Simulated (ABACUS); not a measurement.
**ZrSiO$_{4}$: single-point calculation at one volume of an equation of state (part 2 of 3)**

Continued. System: ZrSiO$_{4}$ (I4₁/amd, 12 atoms in the cell). Method: Kohn-Sham DFT of a periodic cell, PBE, PseudoDojo NC SR 0.4.1 PBE standard, no spin polarisation (ABACUS 3.10.1); cutoff 1142.88 eV, 6×6×6 k-mesh, fermi-dirac of 0.05 eV. The structure derives from an entry of the Crystallography Open Database. It belongs to a series of runs on one base structure; here: volume scaled by 1.04.

Geometry of the input (Å; fractional positions):
```
-3.3470  3.3470  3.0304
3.3470  -3.3470  3.0304
3.3470  3.3470  -3.0304
Zr 0.0000  0.0000  0.0000
Zr 0.7500  0.2500  0.5000
Si 0.5000  0.5000  0.0000
Si 0.2500  0.7500  0.5000
O  0.6797  0.4958  0.8161
O  0.2458  0.9297  0.3161
O  0.6797  0.8636  0.1839
O  0.6136  0.9297  0.6839
O  0.0703  0.3864  0.3161
O  0.5042  0.3203  0.1839
O  0.0703  0.7542  0.6839
O  0.1364  0.3203  0.8161
```

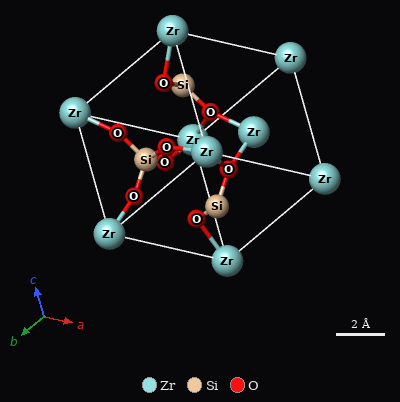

**Figure 1.** The structure as given in the input (ball-and-stick view of the cell of the calculation, seen at an oblique angle).

### The program's output, continued
```
 PW ALGORITHM --------------- ION=   1  ELEC=   4--------------------------------

 Density error is 0.00388449149616
                          Error Threshold = 0.00010846981476
----------------------------------------------------------
     Energy           Rydberg                 eV
----------------------------------------------------------
 E_KohnSham     -485.4878402597      -6605.4009372460
 E_Harris       -485.0452509876      -6599.3792012709
 E_Fermi        0.6982038286         9.4995504339
----------------------------------------------------------

 PW ALGORITHM --------------- ION=   1  ELEC=   5--------------------------------

 Density error is 0.00115263295169
                          Error Threshold = 4.8556143702e-06
----------------------------------------------------------
     Energy           Rydberg                 eV
----------------------------------------------------------
 E_KohnSham     -485.4884603331      -6605.4093737767
 E_Harris       -485.4297998789      -6604.6112573533
 E_Fermi        0.6963051810         9.4737180081
----------------------------------------------------------

 PW ALGORITHM --------------- ION=   1  ELEC=   6--------------------------------

 Density error is 4.18489163015e-05
                          Error Threshold = 1.44079118961e-06
----------------------------------------------------------
     Energy           Rydberg                 eV
----------------------------------------------------------
 E_KohnSham     -485.4886044059      -6605.4113339879
 E_Harris       -485.4785633057      -6605.2747178116
 E_Fermi        0.7002878963         9.5279056306
----------------------------------------------------------

 PW ALGORITHM --------------- ION=   1  ELEC=   7--------------------------------

 Density error is 6.02656674195e-06
                          Error Threshold = 5.23111453769e-08
----------------------------------------------------------
     Energy           Rydberg                 eV
----------------------------------------------------------
 E_KohnSham     -485.4886203173      -6605.4115504733
 E_Harris       -485.4883096725      -6605.4073239340
 E_Fermi        0.7013020292         9.5417036167
----------------------------------------------------------

 PW ALGORITHM --------------- ION=   1  ELEC=   8--------------------------------

 Density error is 1.85564914256e-06
                          Error Threshold = 7.53320842744e-09
----------------------------------------------------------
     Energy           Rydberg                 eV
----------------------------------------------------------
 E_KohnSham     -485.4886223859      -6605.4115786191
 E_Harris       -485.4870040250      -6605.3895596895
 E_Fermi        0.7008822952         9.5359928414
----------------------------------------------------------

 PW ALGORITHM --------------- ION=   1  ELEC=   9--------------------------------

 Density error is 6.88478754363e-08
                          Error Threshold = 2.31956142819e-09
----------------------------------------------------------
     Energy           Rydberg                 eV
----------------------------------------------------------
 E_KohnSham     -485.4886226000      -6605.4115815312
 E_Harris       -485.4884653791      -6605.4094424316
 E_Fermi        0.7010275046         9.5379685173
----------------------------------------------------------

 PW ALGORITHM --------------- ION=   1  ELEC=  10--------------------------------

 Density error is 1.7826559037e-09
                          Error Threshold = 8.60598442954e-11
----------------------------------------------------------
     Energy           Rydberg                 eV
----------------------------------------------------------
 E_KohnSham     -485.4886226221      -6605.4115818324
 E_KS(sigma->0) -485.4886226221      -6605.4115818324
 E_Harris       -485.4882535178      -6605.4065599113
 E_band         -22.0057294888       -299.4033096939
 E_one_elec     -123.8466443456      -1685.0200412803
 E_Hartree      108.7054558159       1479.0136027831
 E_xc           -114.0227199829      -1551.3586932262
 E_Ewald        -356.3247141094      -4848.0464501091
 E_entropy(-TS) 0.0000000000         0.0000000000
 E_descf        0.0000000000         0.0000000000
 E_exx          0.0000000000         0.0000000000
 E_Fermi        0.7010572196         9.5383728111
----------------------------------------------------------

 charge density convergence is achieved
 final etot is -6605.4115818 eV
 EFERMI = 9.5383728111 eV

 STATE ENERGY(eV) AND OCCUPATIONS    NSPIN == 1
 1/8 kpoint (Cartesian) = 0.0000 0.0000 0.0000 (11993 pws)
       1       -40.2096     0.00925926
       2       -40.1867     0.00925926
       3       -18.4020     0.00925926
       4       -18.4020     0.00925926
       5       -18.2986     0.00925926
       6       -18.2633     0.00925926
       7       -18.1665     0.00925926
       8       -18.1665     0.00925926
       9       -11.1192     0.00925926
      10       -10.2883     0.00925926
      11       -9.45683     0.00925926
      12       -9.30218     0.00925926
      13       -8.91615     0.00925926
      14       -8.91615     0.00925926
      15       -8.78723     0.00925926
      16       -8.78723     0.00925926
      17       0.359244     0.00925926
      18        1.84225     0.00925926
      19        2.04117     0.00925926
      20        2.57613     0.00925926
      21        2.57613     0.00925926
      22        3.15820     0.00925926
      23        3.67917     0.00925926
      24        3.81266     0.00925926
      25        4.59734     0.00925926
      26        4.59734     0.00925926
      27        4.60024     0.00925926
      28        4.79593     0.00925926
      29        5.23597     0.00925926
      30        5.23597     0.00925926
      31        6.11101     0.00925926
      32        6.11101     0.00925926
      33        6.82160     0.00925926
      34        6.82160     0.00925926
      35        6.87545     0.00925926
      36        6.93688     0.00925926
      37        7.05339     0.00925926
      38        7.05339     0.00925926
      39        7.10982     0.00925926
      40        7.63173     0.00925926
      41        12.3772    2.03705e-27
      42        12.7425    1.36626e-30
      43        12.7920    5.08518e-31
      44        12.7920    5.08518e-31
      45        13.5542    1.21866e-37
      46        13.7004    6.54577e-39
      47        13.9205    8.01424e-41
      48        14.0517    5.80825e-42

 2/8 kpoint (Cartesian) = 0.024898 0.0000 -0.027499 (11936 pws)
       1       -40.2084      0.0740741
       2       -40.1878      0.0740741
       3       -18.4040      0.0740741
       4       -18.4007      0.0740741
       5       -18.2881      0.0740741
       6       -18.2789      0.0740741
       7       -18.1683      0.0740741
       8       -18.1649      0.0740741
       9       -11.0000      0.0740741
      10       -10.2798      0.0740741
      11       -9.45042      0.0740741
      12       -9.37671      0.0740741
      13       -8.96383      0.0740741
      14       -8.91625      0.0740741
      15       -8.84741      0.0740741
      16       -8.79036      0.0740741
      17       0.569547      0.0740741
      18        1.49940      0.0740741
      19        2.33729      0.0740741
      20        2.64695      0.0740741
      21        2.70327      0.0740741
      22        3.17951      0.0740741
      23        3.95568      0.0740741
      24        3.98425      0.0740741
      25        4.19973      0.0740741
      26        4.56795      0.0740741
      27        4.78328      0.0740741
      28        4.85618      0.0740741
      29        5.23048      0.0740741
      30        5.31080      0.0740741
      31        5.76223      0.0740741
      32        5.86938      0.0740741
      33        6.55764      0.0740741
      34        6.75977      0.0740741
      35        6.76689      0.0740741
      36        6.77901      0.0740741
      37        7.02943      0.0740741
      38        7.08414      0.0740741
      39        7.19443      0.0740741
      40        7.58001      0.0740741
      41        12.3503    2.78738e-26
      42        12.6880    3.25124e-29
      43        12.8009    3.39841e-30
      44        12.9095    3.87466e-31
      45        13.6729    9.07117e-38
      46        13.6880    6.70352e-38
      47        14.0301    7.15845e-41
      48        14.1744    3.99235e-42

 3/8 kpoint (Cartesian) = 0.049796 0.0000 -0.054999 (11932 pws)
       1       -40.2057      0.0740741
       2       -40.1906      0.0740741
       3       -18.4079      0.0740741
       4       -18.3930      0.0740741
       5       -18.3241      0.0740741
       6       -18.2500      0.0740741
       7       -18.1800      0.0740741
       8       -18.1616      0.0740741
       9       -10.6968      0.0740741
      10       -10.2784      0.0740741
      11       -9.56155      0.0740741
      12       -9.43049      0.0740741
      13       -9.06592      0.0740741
      14       -8.98164      0.0740741
      15       -8.91636      0.0740741
      16       -8.79671      0.0740741
      17       0.916666      0.0740741
      18        1.38772      0.0740741
      19        2.54203      0.0740741
      20        2.94940      0.0740741
      21        3.07090      0.0740741
      22        3.08187      0.0740741
      23        3.94337      0.0740741
      24        4.03661      0.0740741
      25        4.39625      0.0740741
      26        4.65813      0.0740741
      27        4.74730      0.0740741
      28        4.97150      0.0740741
      29        5.16790      0.0740741
      30        5.19147      0.0740741
      31        5.46084      0.0740741
      32        5.73993      0.0740741
      33        5.88646      0.0740741
      34        6.43587      0.0740741
      35        6.55283      0.0740741
      36        6.60617      0.0740741
      37        6.90519      0.0740741
      38        6.91091      0.0740741
      39        7.33456      0.0740741
      40        7.47847      0.0740741
      41        12.3217    4.93885e-26
      42        12.6035    1.76455e-28
      43        12.9649    1.28032e-31
      44        13.1382    3.99750e-33
      45        13.5779    6.06502e-37
      46        13.8465    2.81540e-39
      47        14.1264    1.04262e-41
      48        14.4130    3.38092e-44

 4/8 kpoint (Cartesian) = 0.074694 0.14939 0.082498 (11892 pws)
       1       -40.2038      0.0370370
       2       -40.1924      0.0370370
       3       -18.4098      0.0370370
       4       -18.3782      0.0370370
       5       -18.3553      0.0370370
       6       -18.2175      0.0370370
       7       -18.2014      0.0370370
       8       -18.1600      0.0370370
       9       -10.3920      0.0370370
      10       -10.3836      0.0370370
      11       -9.69254      0.0370370
      12       -9.41933      0.0370370
      13       -9.13107      0.0370370
      14       -9.04468      0.0370370
      15       -8.91636      0.0370370
      16       -8.79993      0.0370370
      17       0.899237      0.0370370
      18        1.71723      0.0370370
      19        2.58663      0.0370370
      20        2.76576      0.0370370
      21        3.49230      0.0370370
      22        3.53005      0.0370370
      23        3.67637      0.0370370
      24        3.68777      0.0370370
      25        4.37283      0.0370370
      26        4.58665      0.0370370
      27        4.94086      0.0370370
      28        4.96266      0.0370370
      29        5.15599      0.0370370
      30        5.31577      0.0370370
      31        5.43386      0.0370370
      32        5.58833      0.0370370
      33        5.85741      0.0370370
      34        6.13132      0.0370370
      35        6.39311      0.0370370
      36        6.51022      0.0370370
      37        6.69347      0.0370370
      38        6.84627      0.0370370
      39        7.38996      0.0370370
      40        7.42786      0.0370370
      41        12.3386    1.76420e-26
      42        12.5495    2.59506e-28
      43        13.1725    1.00704e-33
      44        13.2465    2.29244e-34
      45        13.4428    4.52068e-36
      46        13.9085    4.07293e-40
      47        14.2031    1.12596e-42
      48        14.5352    1.46732e-45

 5/8 kpoint (Cartesian) = 0.024898 0.024898 -0.054999 (11943 pws)
       1       -40.2067      0.0740741
       2       -40.1896      0.0740741
       3       -18.4148      0.0740741
       4       -18.3924      0.0740741
       5       -18.2944      0.0740741
       6       -18.2793      0.0740741
       7       -18.1789      0.0740741
       8       -18.1549      0.0740741
       9       -10.7549      0.0740741
      10       -10.2782      0.0740741
      11       -9.58518      0.0740741
      12       -9.44660      0.0740741
      13       -8.96476      0.0740741
      14       -8.96108      0.0740741
      15       -8.86768      0.0740741
      16       -8.83708      0.0740741
      17       0.987896      0.0740741
      18        1.10348      0.0740741
      19        2.52162      0.0740741
      20        2.76894      0.0740741
      21        3.00316      0.0740741
      22        3.18603      0.0740741
      23        4.01672      0.0740741
      24        4.34316      0.0740741
      25        4.37323      0.0740741
      26        4.46024      0.0740741
      27        4.71204      0.0740741
      28        4.95079      0.0740741
      29        5.12178      0.0740741
      30        5.30362      0.0740741
      31        5.53090      0.0740741
      32        5.62869      0.0740741
      33        5.95982      0.0740741
      34        6.56250      0.0740741
      35        6.58174      0.0740741
      36        6.62362      0.0740741
      37        6.89489      0.0740741
      38        7.20179      0.0740741
      39        7.23236      0.0740741
      40        7.51578      0.0740741
      41        12.3230    4.81191e-26
      42        12.6644    5.21417e-29
      43        12.9567    1.50855e-31
      44        13.0713    1.52394e-32
      45        13.6721    9.20855e-38
      46        13.7032    4.94902e-38
      47        14.2258    1.42829e-42
      48        14.4062    3.87817e-44

 6/8 kpoint (Cartesian) = 0.099593 0.12449 0.082498 (11917 pws)
       1       -40.2038       0.148148
       2       -40.1924       0.148148
       3       -18.4184       0.148148
       4       -18.3833       0.148148
       5       -18.3250       0.148148
       6       -18.2517       0.148148
       7       -18.1893       0.148148
       8       -18.1545       0.148148
       9       -10.4247       0.148148
      10       -10.3326       0.148148
      11       -9.76548       0.148148
      12       -9.38987       0.148148
      13       -9.06087       0.148148
      14       -8.99331       0.148148
      15       -8.95148       0.148148
      16       -8.86179       0.148148
      17       0.959622       0.148148
      18        1.63326       0.148148
      19        2.55616       0.148148
      20        2.82641       0.148148
      21        3.27345       0.148148
      22        3.44056       0.148148
      23        3.78149       0.148148
      24        4.09520       0.148148
      25        4.31060       0.148148
      26        4.57813       0.148148
      27        4.72492       0.148148
      28        4.91749       0.148148
      29        5.10835       0.148148
      30        5.43223       0.148148
      31        5.49034       0.148148
      32        5.55038       0.148148
      33        5.84544       0.148148
      34        6.26436       0.148148
      35        6.36090       0.148148
      36        6.43335       0.148148
      37        6.75750       0.148148
      38        6.95762       0.148148
      39        7.28097       0.148148
      40        7.37842       0.148148
      41        12.2868    1.98650e-25
      42        12.5804    5.59829e-28
      43        13.1127    1.33077e-32
      44        13.2204    1.54407e-33
      45        13.6062    6.88298e-37
      46        13.7949    1.58246e-38
      47        14.3242    3.99656e-43
      48        14.5421    5.12001e-45

[... levels at 2 further k points ...]

------------------------------------------------------------------------------------------
 TOTAL-FORCE (eV/Angstrom)
------------------------------------------------------------------------------------------
                       Zr1         0.0000000000         0.0000000000         0.0000000000
                       Zr2         0.0000000000         0.0000000000         0.0000000000
                       Si1         0.0000000000         0.0000000000         0.0000000000
                       Si2         0.0000000000         0.0000000000         0.0000000000
                        O1         0.0748671237         0.0000000000         0.0046329825
                        O2         0.0000000000         0.0748671237         0.0046329825
                        O3        -0.0748671237         0.0000000000         0.0046329825
                        O4         0.0000000000        -0.0748671237         0.0046329825
                        O5         0.0748671237         0.0000000000        -0.0046329825
                        O6         0.0000000000        -0.0748671237        -0.0046329825
                        O7        -0.0748671237         0.0000000000        -0.0046329825
                        O8         0.0000000000         0.0748671237        -0.0046329825
------------------------------------------------------------------------------------------

----------------------------------------------------------------
 TOTAL-STRESS (KBAR)
----------------------------------------------------------------
       -25.9462360036         0.0000000000        -0.0000000000
         0.0000000000       -25.9462360036         0.0000000000
         0.0000000000         0.0000000000       -38.4694626195
----------------------------------------------------------------
 TOTAL-PRESSURE: -30.120645 KBAR

 --------------------------------------------
 !FINAL_ETOT_IS -6605.4115818323725762 eV
 --------------------------------------------
```

### Standard output
```
ABACUS v3.10.1

               Atomic-orbital Based Ab-initio Computation at UStc

%%%%%%%%%%%%%%%%%%%%%%%%%%%%%%%%%%%%%%%%%%%%%%%%%%%%%%%%%%%%%%%%%%%%%%%%%%%%%%%%%%%%%%%%%%%%%%%%%%%%%%%%%
 Warning: the number of valence electrons in pseudopotential > 4 for Zr: [Kr] 4d2 5s2
 Pseudopotentials with additional electrons can yield (more) accurate outcomes, but may be less efficient.
 If you're confident that your chosen pseudopotential is appropriate, you can safely ignore this warning.
%%%%%%%%%%%%%%%%%%%%%%%%%%%%%%%%%%%%%%%%%%%%%%%%%%%%%%%%%%%%%%%%%%%%%%%%%%%%%%%%%%%%%%%%%%%%%%%%%%%%%%%%%

 UNIFORM GRID DIM        : 64 * 64 * 64
 UNIFORM GRID DIM(BIG)   : 64 * 64 * 64
 ---------------------------------------------------------
 Self-consistent calculations for electrons
 ---------------------------------------------------------
 SPIN    KPOINTS         PROCESSORS  THREADS
 1       30              4           4
 ---------------------------------------------------------
 Use plane wave basis
 ---------------------------------------------------------
 ELEMENT NATOM       XC
 Zr      2
 Si      2
 O       8
 ---------------------------------------------------------
 Initial plane wave basis and FFT box
 ---------------------------------------------------------
 -------------------------------------------
 SELF-CONSISTENT :
```

Time and hardware: the PBE equation of state behind this (12 atoms in its input) took 79 s on 4 MPI ranks of Intel Xeon 6975P-C (Granite Rapids). Command: `OMP_NUM_THREADS=1 mpirun -np 4 abacus > log`. The host was shared with other jobs, which can slow a run.
